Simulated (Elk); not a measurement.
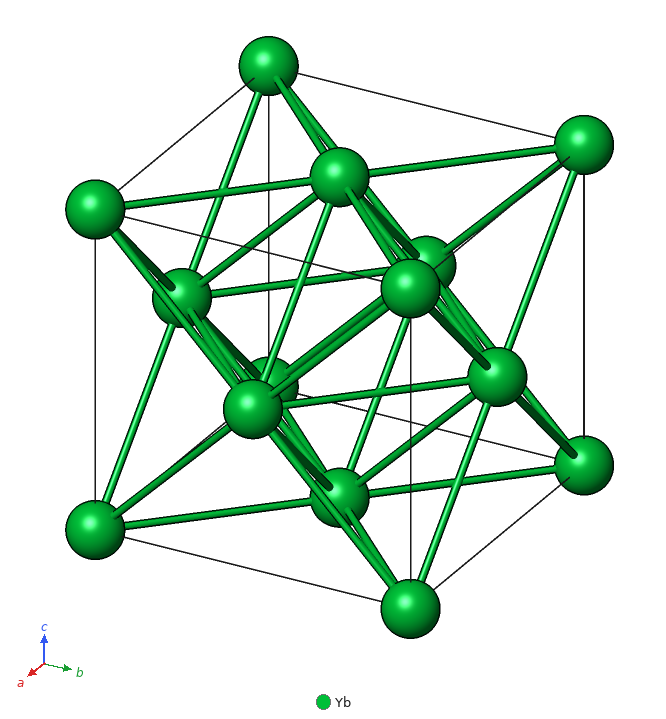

Drawn in the ball-and-stick manner and seen from a general direction. Thin lines show the conventional unit cell, with boundary atoms drawn in all their periodic places.

The cell is given by a = 5.486 Å, b = 5.486 Å, c = 5.486 Å, α = 90.00°, β = 90.00°, γ = 90.00°.

Bonds shown: Yb–Yb up to 4.34 Å (cut-off distances).

> How many atoms make up the cell?

4 (ytterbium), counting shared atoms by their share.

> To which lattice type does it belong?

Face-centred cubic.

> Name the space group.

Fm-3m (No. 225), with Yb on 4a.

> Identify the structure type.

Face-centred cubic (Cu type).

> What kind of network do the bonds form?

The bonds build a three-dimensional framework.

Provenance: a structure as deposited in the Crystallography Open Database. Earlier steps of the study may have refined or changed the cell and positions. A calculation with Elk used it as input.

Time and hardware: the Elk run behind this took 32 s of wall time on one thread (processor not recorded).
